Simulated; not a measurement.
**HIr8C (slab): density, localisation and related maps**

```yaml
crystal:
  lattice:
    - [5.47394, 0.00000, 0.00000]
    - [0.00000, 5.47394, 0.00000]
    - [0.00000, 0.00000, 26.79329]
  atoms:
    - { symbol: Ir, position: [0.25000, 0.25000, 0.29858] }
    - { symbol: Ir, position: [0.25000, 0.75000, 0.29858] }
    - { symbol: Ir, position: [0.75000, 0.25000, 0.29858] }
    - { symbol: Ir, position: [0.75000, 0.75000, 0.29858] }
    - { symbol: Ir, position: [0.50000, 0.50000, 0.37081] }
    - { symbol: Ir, position: [0.50000, 0.00000, 0.37081] }
    - { symbol: Ir, position: [0.00000, 0.50000, 0.37081] }
    - { symbol: Ir, position: [0.00000, 0.00000, 0.37081] }
    - { symbol: Ir, position: [0.74927, 0.75097, 0.44300] }
    - { symbol: Ir, position: [0.75012, 0.24987, 0.44331] }
    - { symbol: Ir, position: [0.24979, 0.75016, 0.44313] }
    - { symbol: Ir, position: [0.24908, 0.25078, 0.44301] }
    - { symbol: Ir, position: [0.01355, 0.98638, 0.51553] }
    - { symbol: Ir, position: [0.99547, 0.49790, 0.51457] }
    - { symbol: Ir, position: [0.50220, 0.00452, 0.51457] }
    - { symbol: Ir, position: [0.49450, 0.50561, 0.51136] }
    - { symbol: C, position: [0.73347, 0.08342, 0.57150] }
    - { symbol: C, position: [0.91667, 0.26642, 0.57149] }
    - { symbol: H, position: [0.70448, 0.97756, 0.60583] }
    - { symbol: H, position: [0.02269, 0.29532, 0.60579] }
```

Relaxed with some atoms held in place (force components of up to 1.0 eV/Å remain on those); computed without spin polarisation.

Theory: DFT PBE, scalar-relativistic, plane waves, PAW.

Core electrons are frozen (PAW), and the valence fields are smoothed inside the atomic spheres.

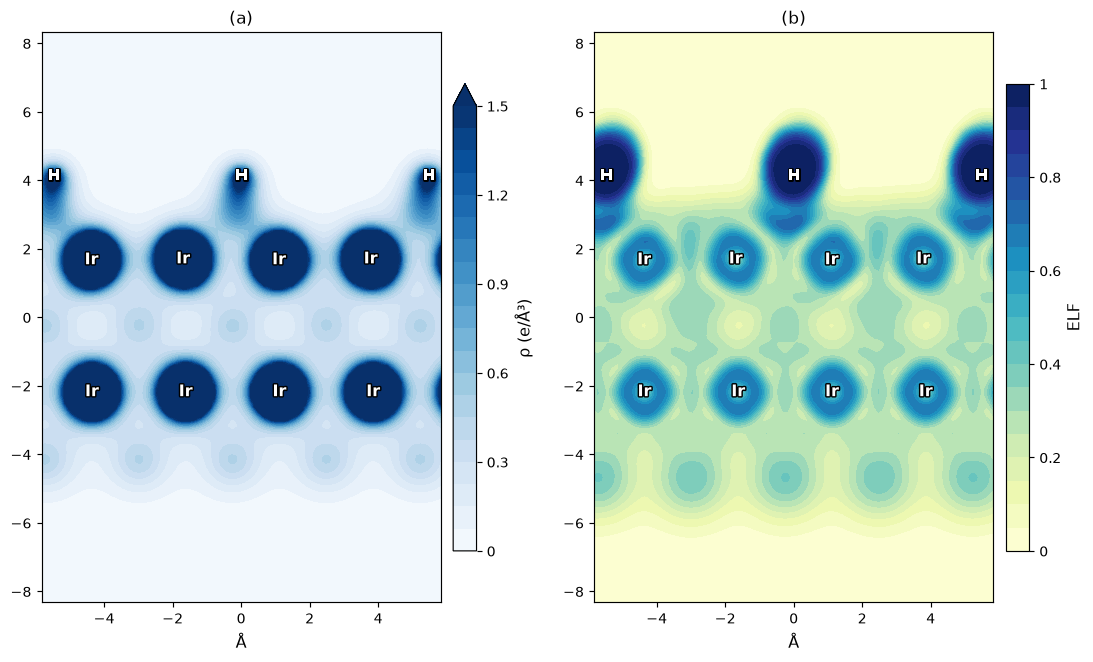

Figure 1. (a) valence charge density (pseudo); (b) ELF on the (100) plane of the calculation cell, a cut from vacuum to vacuum.

### What does the map show?

The plane passes through Ir and H nuclei. Atoms just off the plane (C, 0.6 Å away) can leave unmarked features too. Ir–Ir (2.68 Å): ρ at the midpoint is about 0.49 e/Å³; the ELF is about 0.40 at the midpoint. Ir–Ir (2.74 Å): ρ is about 0.42 e/Å³ halfway; the ELF is about 0.35 at the midpoint. The density dies away to nearly zero in the vacuum. The features right at Ir lie inside the PAW spheres, where the map follows smoothed inner orbitals and isn't to be read closely.

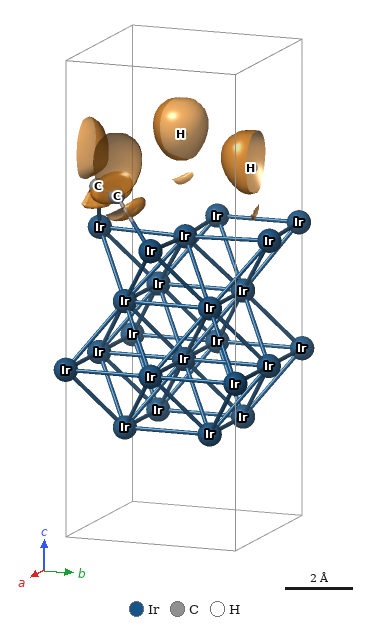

Figure 2. Isosurface of the ELF at 0.75 (orange), seen slightly off an axis. Only the valence region is drawn (cores and ρ < 0.01 e/Å³ removed). Sticks mark near contacts.

### Identify the bonds, lone pairs and shells in this picture.

The ELF exceeds this value in one region between bonded C–C atoms, two regions around hydrogen nuclei and two lobes of the valence shell of C pointing towards Ir (polar bonds), counted in one cell of 20 atoms. Counts are for one cell; the picture repeats the cell along the surface. Along the contacts the grid gives the following. C–H (1.10 Å): the ELF climbs to about 1 towards the hydrogen, as it does in any bond to H (a covalent bond by its length). C–C (1.42 Å): the ELF peaks at about 0.90 between the atoms.

### Does the calculation make it a metal, or give it a gap?

It has no gap at the Fermi level at this level of theory.

Run time: the PBE relaxation behind this (20 atoms in its input) took 36 min of wall time on 4 threads of Arm Neoverse V2, with a peak memory of 3.2 GiB. The command was `dft run input.yaml --threads 4 --pin off --max-ram 10240MiB --backend cpu --events-out ev --progress --plain --runs-dir out`. The host was shared, so the time is rough. The program was a development build.
